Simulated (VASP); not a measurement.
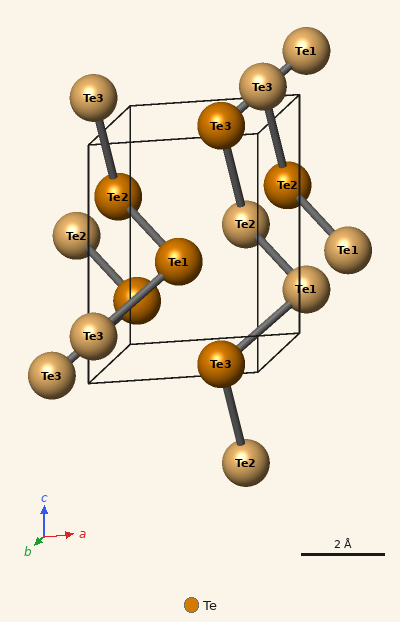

**Figure 1.** The input geometry (ball-and-stick view of the cell of the calculation, seen at an oblique angle; neighbours outside the cell are drawn fainter; atoms are numbered from 1 in the order of the input).

**Geometry relaxation of Te**

Te (P3₁21, 3 atoms in the cell), computed with Kohn-Sham DFT of a periodic cell, LDA, VASP PAW LDA potentials, recommended, no spin polarisation (VASP 6.6.1).

The structure derives from an entry of the Crystallography Open Database.

INCAR
```
PREC = Accurate
ENCUT = 600
EDIFF = 1E-7
ISMEAR = 0
SIGMA = 0.03
LREAL = F
LASPH = T
NELM = 80
ALGO = Normal
ISIF = 3
LWAVE = F
LCHARG = F
IBRION = 2
NSW = 90
EDIFFG = -0.005
KPAR = 2
```

KPOINTS
```
regular mesh
0
Gamma
  9 9 6
```

POSCAR
```
Te                                      
1.0
    4.2759395633      0.0000000000     -0.0000000000
   -2.1379697816      3.7030722869     -0.0000000000
    0.0000000000      0.0000000000      5.9364229205
  Te            
     3
Direct
     0.2868970095090567    0.0000000000000000    0.3333333332999970
     0.0000000000000018    0.2868970095090605    0.6666666667000030
     0.7131029904909416    0.7131029904909395    0.0000000000000000
```

Hardware: 2 threads of Intel Xeon (Granite Rapids), 176 GiB of memory available, shared host.

Launch command:
```bash
cat potpaw_LDA.64/Te/POTCAR > POTCAR
mpirun -np 2 vasp_std > vasp.out
```

OSZICAR
```
N       E                     dE             d eps       ncg     rms          rms(c)
DAV:   1     0.855982203573E+02    0.85598E+02   -0.72390E+03  1612   0.125E+03
DAV:   2    -0.512904649073E+01   -0.90727E+02   -0.86929E+02  2161   0.164E+02
DAV:   3    -0.113331951915E+02   -0.62041E+01   -0.61481E+01  2057   0.491E+01
DAV:   4    -0.114427811336E+02   -0.10959E+00   -0.10948E+00  1772   0.789E+00
DAV:   5    -0.114453129978E+02   -0.25319E-02   -0.25318E-02  1992   0.125E+00    0.135E+01
DAV:   6    -0.114210895255E+02    0.24223E-01   -0.14273E-02  1712   0.787E-01    0.840E+00
DAV:   7    -0.114121130914E+02    0.89764E-02   -0.26892E-02  1712   0.103E+00    0.302E-01
DAV:   8    -0.114115969836E+02    0.51611E-03   -0.42811E-03  1682   0.432E-01    0.144E-01
DAV:   9    -0.114116098582E+02   -0.12875E-04   -0.14930E-04  2002   0.915E-02    0.821E-02
DAV:  10    -0.114116079033E+02    0.19548E-05   -0.82258E-06  1958   0.206E-02    0.128E-02
DAV:  11    -0.114116070206E+02    0.88273E-06   -0.30868E-06  1707   0.120E-02    0.224E-03
DAV:  12    -0.114116070203E+02    0.30047E-09   -0.32617E-07  1629   0.385E-03
   1 F= -.11411607E+02 E0= -.11411530E+02  d E =-.114116E+02
       N       E                     dE             d eps       ncg     rms          rms(c)
DAV:   1    -0.114116138670E+02   -0.68464E-05   -0.26763E-04  1677   0.945E-02    0.207E-02
DAV:   2    -0.114116137983E+02    0.68718E-07   -0.12742E-05  1817   0.217E-02    0.687E-03
DAV:   3    -0.114116132843E+02    0.51405E-06   -0.46602E-07  1807   0.440E-03    0.314E-03
DAV:   4    -0.114116130098E+02    0.27450E-06   -0.49953E-07  1657   0.357E-03    0.318E-03
DAV:   5    -0.114116130074E+02    0.23958E-08   -0.16427E-08   856   0.953E-04
   2 F= -.11411613E+02 E0= -.11411536E+02  d E =-.598707E-05
```

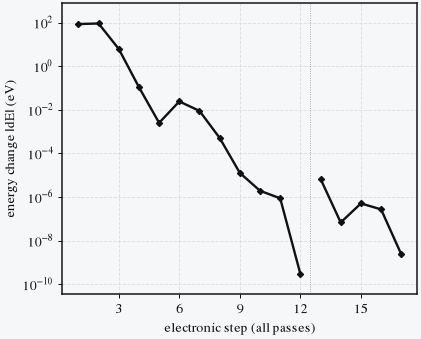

**Figure 2.** Convergence of the self-consistent field: energy change |dE| against the electronic step. Each stretch between dotted lines is the SCF of one geometry step of a relaxation. The 2 ionic steps take 5 to 12 electronic steps each. The density is held fixed in the first few steps, and dE rises again when its update begins.

Parts of OUTCAR
```
PREC = Accurate
   ENCUT = 600
   EDIFF = 1E-7
   ISMEAR = 0
   LREAL = F
   LASPH = T
   NELM = 80
   ISIF = 3
   IBRION = 2
   NSW = 90
   EDIFFG = -0.005

 ion  position               nearest neighbor table
   1  0.287  0.000  0.333-   3 2.90   2 2.90   3 3.31   3 3.31   2 3.31   2 3.31
   2  0.000  0.287  0.667-   3 2.90   1 2.90   3 3.31   3 3.31   1 3.31   1 3.31
   3  0.713  0.713  0.000-   1 2.90   2 2.90   1 3.31   2 3.31   2 3.31   1 3.31

  LATTYP: Found a hexagonal cell.
 ALAT       =     4.2759395633
 C/A-ratio  =     1.3883318117

  Lattice vectors:

 A1 = (   4.2759395633,   0.0000000000,   0.0000000000)
 A2 = (  -2.1379697816,   3.7030722869,   0.0000000000)
 A3 = (   0.0000000000,   0.0000000000,   5.9364229205)

Analysis of symmetry for initial positions (statically):
=====================================================================
 Subroutine PRICEL returns:
 Original cell was already a primitive cell.

 Routine SETGRP: Setting up the symmetry group for a
 hexagonal supercell.

 Subroutine GETGRP returns: Found  6 space group operations
 (whereof  2 operations were pure point group operations)
 out of a pool of 24 trial point group operations.

The static configuration has the point symmetry C_2 .
 The point group associated with its full space group is D_3 .

Analysis of symmetry for dynamics (positions and initial velocities):
=====================================================================
 Subroutine PRICEL returns:
 Original cell was already a primitive cell.

 Routine SETGRP: Setting up the symmetry group for a
 hexagonal supercell.

 Subroutine GETGRP returns: Found  6 space group operations
 (whereof  2 operations were pure point group operations)
 out of a pool of 24 trial point group operations.

The dynamic configuration has the point symmetry C_2 .
 The point group associated with its full space group is D_3 .

 Subroutine INISYM returns: Found  6 space group operations
 (whereof  2 operations are pure point group operations),
 and found     1 'primitive' translations

----------------------------------------------------------------------------------------

                                     Primitive cell

  volume of cell :      93.9980

  direct lattice vectors                    reciprocal lattice vectors
     4.275939563  0.000000000  0.000000000     0.233866729  0.135023019  0.000000000
    -2.137969782  3.703072287  0.000000000     0.000000000  0.270046038  0.000000000
     0.000000000  0.000000000  5.936422921     0.000000000  0.000000000  0.168451610

  length of vectors
     4.275939563  4.275939563  5.936422921     0.270046038  0.270046038  0.168451610

  position of ions in fractional coordinates (direct lattice)
     0.286897010  0.000000000  0.333333333
     0.000000000  0.286897010  0.666666667
     0.713102990  0.713102990  0.000000000

  ion indices of the primitive-cell ions
   primitive index   ion index
                 1           1
                 2           2
                 3           3

----------------------------------------------------------------------------------------

 KPOINTS: regular mesh

Automatic generation of k-mesh.
 Grid dimensions read from file:
 generate k-points for:    9    9    6

 Generating k-lattice:

  Cartesian coordinates                     Fractional coordinates (reciprocal lattice)
     0.025985192  0.015002558  0.000000000     0.111111111 -0.000000000  0.000000000
     0.000000000  0.030005115  0.000000000     0.000000000  0.111111111  0.000000000
     0.000000000  0.000000000  0.028075268     0.000000000  0.000000000  0.166666667

  Length of vectors
     0.030005115  0.030005115  0.028075268

  Shift w.r.t. Gamma in fractional coordinates (k-lattice)
     0.000000000  0.000000000  0.000000000

 Subroutine IBZKPT returns following result:
 ===========================================

 Found     62 irreducible k-points:

 Following reciprocal coordinates:
            Coordinates               Weight
  0.000000  0.000000  0.000000      1.000000
  0.111111 -0.000000  0.000000      6.000000
  0.222222 -0.000000  0.000000      6.000000
  0.333333  0.000000  0.000000      6.000000
  0.444444 -0.000000  0.000000      6.000000
  0.111111  0.111111  0.000000      6.000000
  0.222222  0.111111  0.000000     12.000000
  0.333333  0.111111  0.000000     12.000000
  0.444444  0.111111  0.000000      6.000000
  0.222222  0.222222  0.000000      6.000000
  0.333333  0.222222  0.000000     12.000000
  0.333333  0.333333  0.000000      2.000000
  0.000000  0.000000  0.166667      2.000000
  0.111111 -0.000000  0.166667      6.000000
  0.000000  0.111111  0.166667      6.000000
  0.222222 -0.000000  0.166667      6.000000
  0.000000  0.222222  0.166667      6.000000
  0.333333  0.000000  0.166667      6.000000
  0.000000  0.333333  0.166667      6.000000
  0.444444 -0.000000  0.166667      6.000000
  0.000000  0.444444  0.166667      6.000000
  0.111111  0.111111  0.166667     12.000000
  0.222222  0.111111  0.166667     12.000000
 -0.111111  0.333333  0.166667     12.000000
 [... further k-points ...]
   k-points           NKPTS =     62   k-points in BZ     NKDIM =     62   number of bands    NBANDS=     13
   number of dos      NEDOS =    301   number of ions     NIONS =      3
   total plane-waves  NPLWV =  62208
   dimension x,y,z NGX =    36 NGY =   36 NGZ =   48
   dimension x,y,z NGXF=    72 NGYF=   72 NGZF=   96
   ions per type =               3
   NGX,Y,Z   is equivalent  to a cutoff of  14.00, 14.00, 13.44 a.u.
   NGXF,Y,Z  is equivalent  to a cutoff of  27.99, 27.99, 26.88 a.u.
 SYSTEM =  unknown system
   PREC   = accura    normal or accurate (medium, high low for compatibility)
   ISTART =      0    job   : 0-new  1-cont  2-samecut
   ICHARG =      2    charge: 1-file 2-atom 10-const
   ISPIN  =      1    spin polarized calculation?
   LNONCOLLINEAR =      F non collinear calculations
   LSORBIT =      F    spin-orbit coupling
   LASPH  =      T    aspherical Exc in radial PAW
   ENCUT  =  600.0 eV  44.10 Ry    6.64 a.u.   8.54  8.54 11.86*2*pi/ulx,y,z
   NELM   =     80;   NELMIN=  2; NELMDL= -5     # of ELM steps
   EDIFF  = 0.1E-06   stopping-criterion for ELM
   LREAL  =      F    real-space projection
   EDIFFG = -.5E-02   stopping-criterion for IOM
   NSW    =     90    number of steps for IOM
   IBRION =      2    ionic relax: 0-MD 1-quasi-New 2-CG
   NFREE  =      1    steps in history (QN), initial steepest desc. (CG)
   ISIF   =      3    stress and relaxation
   ISYM   =      2    0-nonsym 1-usesym 2-fastsym
   POTIM  = 0.5000    time-step for ionic-motion
   TEBEG  =    0.0;   TEEND  =   0.0 temperature during run
   PSTRESS=    0.0 pullay stress
   NELECT =      18.0000    total number of electrons
   NUPDOWN=      -1.0000    fix difference up-down
   EMIN   =  10.00;   EMAX   =-10.00  energy-range for DOS
   EFERMI =   0.00;   METHOD = LEGACY
   ISMEAR =     0;   SIGMA  =   0.03  broadening in eV -4-tet -1-fermi 0-gaus
   EFERMI_NEDOS =   21; number of points for ismear=-14 and -15
   IALGO  =     38    algorithm
   IMIX   =      4    mixing-type and parameters
     AMIX     =   0.40;   BMIX     =  1.00
     AMIX_MAG =   1.60;   BMIX_MAG =  1.00
  volume/ion in A,a.u.               =      31.33       211.44
  Fermi-wavevector in a.u.,A,eV,Ry     =   0.943611  1.783165 12.114640  0.890401
  Thomas-Fermi vector in A             =   2.071335
   LORBIT       =      0    0 simple, 1 ext, 2 COOP (PROOUT), +10 PAW based schemes
   GGA     = CA    functional components
   LHFCALC =     F    Hartree Fock is set to
   AEXX    =    0.0000 exact exchange contribution
   IVDW    =     0    specifies the selected vdW correction
   LEPSILON=     F    determine dielectric tensor
   LRPA    =     F    only Hartree local field effects (RPA)
 conjugate gradient relaxation of ions
 non-spin polarized calculation
 Gauss-broadening in eV      SIGMA  =   0.03
  energy-cutoff  :      600.00
  volume of cell :       94.00
 maximum number of plane-waves:      3168
 NGX is ok and might be reduce to    36
   NGX = 17   NGY = 17   NGZ = 23

--------------------------------------- Ionic step        1  -------------------------------------------

 number of electron      17.9999999 magnetization

 Free energy of the ion-electron system (eV)
  ---------------------------------------------------
  ext. energy  EPLUGINS =         0.00000000
  ---------------------------------------------------
  free energy    TOTEN  =       -11.41160702 eV

  energy without entropy =      -11.41145284  energy(sigma->0) =      -11.41152993

------------------------ aborting loop because EDIFF is reached ----------------------------------------

  FORCE on cell =-STRESS in cart. coord.  units (eV):
  Direction    XX          YY          ZZ          XY          YZ          ZX
  --------------------------------------------------------------------------------------
  -------------------------------------------------------------------------------------
  Total        0.0002236      0.0002236      0.0151044      0.0000000      0.0000000      0.0000000
  in kB        0.0038105      0.0038105      0.2574509      0.0000000      0.0000000      0.0000000
  external PRESSURE =       0.0883573 kB  Pullay stress =       0.0000000 kB

 VOLUME and BASIS-vectors are now :
 -----------------------------------------------------------------------------
  energy-cutoff  :      600.00
  volume of cell :       94.00
      direct lattice vectors                 reciprocal lattice vectors
     4.275939563  0.000000000  0.000000000     0.233866729  0.135023019  0.000000000
    -2.137969782  3.703072287  0.000000000     0.000000000  0.270046038  0.000000000
     0.000000000  0.000000000  5.936422921     0.000000000  0.000000000  0.168451610

 POSITION                                       TOTAL-FORCE (eV/Angst)
 -----------------------------------------------------------------------------------
      1.22675      0.00000      1.97881         0.006393     -0.000000     -0.000000
     -0.61338      1.06240      3.95762        -0.003197      0.005537      0.000000
      1.52459      2.64067      0.00000        -0.003197     -0.005537      0.000000
 -----------------------------------------------------------------------------------
    total drift:                                0.000000     -0.000000      0.000000

  FREE ENERGIE OF THE ION-ELECTRON SYSTEM (eV)
  ---------------------------------------------------
  free  energy   TOTEN  =       -11.4116070203 eV

  energy  without entropy=      -11.4114528399  energy(sigma->0) =      -11.41152993

--------------------------------------- Ionic step        2  -------------------------------------------

 number of electron      17.9999999 magnetization

 Free energy of the ion-electron system (eV)
  ---------------------------------------------------
  ext. energy  EPLUGINS =         0.00000000
  ---------------------------------------------------
  free energy    TOTEN  =       -11.41161301 eV

  energy without entropy =      -11.41145952  energy(sigma->0) =      -11.41153626

 E-fermi :   6.8720     XC(G=0):  -9.6654     alpha+bet :-11.5388

 val. band max:        6.8709998013   @ k =   0.3333   0.3333   0.5000
 cond. band min:       7.0562916442   @ k =   0.0000   0.0000   0.5000
 fundamental gap:      0.1852918428
 Fermi energy:         6.8720024398

 k-point     1 :       0.0000    0.0000    0.0000
  band No.  band energies     occupation
      1      -7.2214      2.00000
      2      -3.7698      2.00000
      3      -3.7698      2.00000
      4       3.9051      2.00000
      5       4.2677      2.00000
      6       4.2677      2.00000
      7       5.0415      2.00000
      8       5.0415      2.00000
      9       5.6569      2.00000
     10       7.8561      0.00000
     11       7.8561      0.00000
     12       8.5522      0.00000
     13      11.6283      0.00000

 k-point     2 :       0.1111   -0.0000    0.0000
  band No.  band energies     occupation
      1      -7.1184      2.00000
      2      -3.7759      2.00000
      3      -3.7335      2.00000
      4       3.0364      2.00000
      5       3.6460      2.00000
      6       3.8925      2.00000
      7       5.4993      2.00000
      8       5.6799      2.00000
      9       6.2745      2.00000
     10       7.3873      0.00000
     11       7.7301      0.00000
     12       8.3046      0.00000
     13      11.2486      0.00000

 k-point     3 :       0.2222   -0.0000    0.0000
  band No.  band energies     occupation
      1      -6.8181      2.00000
      2      -3.8624      2.00000
      3      -3.6307      2.00000
      4       2.0313      2.00000
      5       2.8798      2.00000
      6       3.3828      2.00000
      7       5.5149      2.00000
      8       5.9385      2.00000
      9       6.0932      2.00000
     10       7.5039      0.00000
     11       7.8051      0.00000
     12       8.3890      0.00000
     13      10.3435      0.00000

 k-point     4 :       0.3333    0.0000    0.0000
  band No.  band energies     occupation
      1      -6.3567      2.00000
      2      -4.1563      2.00000
      3      -3.4960      2.00000
      4       1.5801      2.00000
      5       2.2803      2.00000
      6       2.9807      2.00000
      7       4.1517      2.00000
      8       6.0980      2.00000
      9       6.1382      2.00000
     10       7.3737      0.00000
     11       7.5927      0.00000
     12       9.5847      0.00000
     13       9.6969      0.00000

 k-point     5 :       0.4444   -0.0000    0.0000
  band No.  band energies     occupation
      1      -5.8656      2.00000
      2      -4.5925      2.00000
      3      -3.3970      2.00000
      4       1.6191      2.00000
      5       2.0557      2.00000
      6       2.7538      2.00000
      7       3.0702      2.00000
      8       6.0463      2.00000
      9       6.1517      2.00000
     10       7.3465      0.00000
     11       7.4195      0.00000
     12       9.2183      0.00000
     13      10.5513      0.00000

 [... the levels of 18 k-points are left out ...]

 k-point    24 :      -0.1111    0.3333    0.1667
  band No.  band energies     occupation
      1      -6.4342      2.00000
      2      -4.5490      2.00000
      3      -3.0660      2.00000
      4       1.5976      2.00000
      5       2.2592      2.00000
      6       3.3077      2.00000
      7       4.7811      2.00000
      8       5.7247      2.00000
      9       6.2103      2.00000
     10       7.5812      0.00000
     11       8.0578      0.00000
     12       8.6983      0.00000
     13      10.1669      0.00000

 [... further k-points ...]

------------------------ aborting loop because EDIFF is reached ----------------------------------------

  FORCE on cell =-STRESS in cart. coord.  units (eV):
  Direction    XX          YY          ZZ          XY          YZ          ZX
  --------------------------------------------------------------------------------------
  -------------------------------------------------------------------------------------
  Total       -0.0112259     -0.0112259     -0.0058094     -0.0000000      0.0000000      0.0000000
  in kB       -0.1912962     -0.1912962     -0.0989953     -0.0000000      0.0000000      0.0000000
  external PRESSURE =      -0.1605292 kB  Pullay stress =       0.0000000 kB

 VOLUME and BASIS-vectors are now :
 -----------------------------------------------------------------------------
  energy-cutoff  :      600.00
  volume of cell :       94.02
      direct lattice vectors                 reciprocal lattice vectors
     4.275954936  0.000000000  0.000000000     0.233865888  0.135022534  0.000000000
    -2.137977468  3.703085600 -0.000000000    -0.000000000  0.270045067  0.000000000
     0.000000000  0.000000000  5.937864827    -0.000000000  0.000000000  0.168410705

 POSITION                                       TOTAL-FORCE (eV/Angst)
 -----------------------------------------------------------------------------------
     -0.91091      3.70309      1.97929         0.003978      0.000000      0.000000
     -0.61353      1.06267      3.95858        -0.001989      0.003445     -0.000000
      1.52444      2.64041     -0.00000        -0.001989     -0.003445      0.000000
 -----------------------------------------------------------------------------------
    total drift:                                0.000000     -0.000000      0.000000

  FREE ENERGIE OF THE ION-ELECTRON SYSTEM (eV)
  ---------------------------------------------------
  free  energy   TOTEN  =       -11.4116130074 eV

  energy  without entropy=      -11.4114595204  energy(sigma->0) =      -11.41153626

 reached required accuracy - stopping structural energy minimisation
```

CONTCAR
```
Te
   1.00000000000000
     4.2759549355066095    0.0000000000000002    0.0000000000000000
    -2.1379774677033048    3.7030855996214367   -0.0000000000000000
     0.0000000000000000    0.0000000000000000    5.9378648274715298
  Te
     3
Direct
     0.2869691426685879    1.0000000000000000    0.3333333332999970
     0.0000000000000000    0.2869691426685950    0.6666666667000030
     0.7130308573314050    0.7130308573314050    0.0000000000000000

  0.00000000E+00  0.00000000E+00  0.00000000E+00
  0.00000000E+00  0.00000000E+00  0.00000000E+00
  0.00000000E+00  0.00000000E+00  0.00000000E+00
```

Trajectory as extended XYZ (Å, eV, eV/Å), 2 frames, from step=0 to step=1
```
3
Lattice="4.2759 0.0000 0.0000 -2.1380 3.7031 0.0000 0.0000 0.0000 5.9364" Properties=species:S:1:pos:R:3:forces:R:3 step=0 energy=-11.41161
Te    1.2268    0.0000    1.9788    0.0064   0.0000   0.0000
Te   -0.6134    1.0624    3.9576   -0.0032   0.0055   0.0000
Te    1.5246    2.6407    0.0000   -0.0032  -0.0055   0.0000
3
Lattice="4.2760 0.0000 0.0000 -2.1380 3.7031 -0.0000 0.0000 0.0000 5.9379" Properties=species:S:1:pos:R:3:forces:R:3 step=1 energy=-11.41161
Te   -0.9109    3.7031    1.9793    0.0040   0.0000   0.0000
Te   -0.6135    1.0627    3.9586   -0.0020   0.0034   0.0000
Te    1.5244    2.6404    0.0000   -0.0020  -0.0034   0.0000
```

Results in brief

```csv
quantity,value
outcome,converged
space group (tolerance 0.01 Å),P3₁21 (152)
electrons treated,18
free energy,−11.4116 eV
Fermi energy,6.872 eV
gap on the k-point mesh,none (metallic)
pressure,−0.02 GPa
final volume,94.02 Å³
largest force (length of the vector) at the end,0.004 eV/Å
final cell,"a = 4.276 Å, b = 4.276 Å, c = 5.938 Å, α = 90.00°, β = 90.00°, γ = 120.00°"
wall time,25 s (CPU time 45 s)
peak memory,0.23 GiB
```
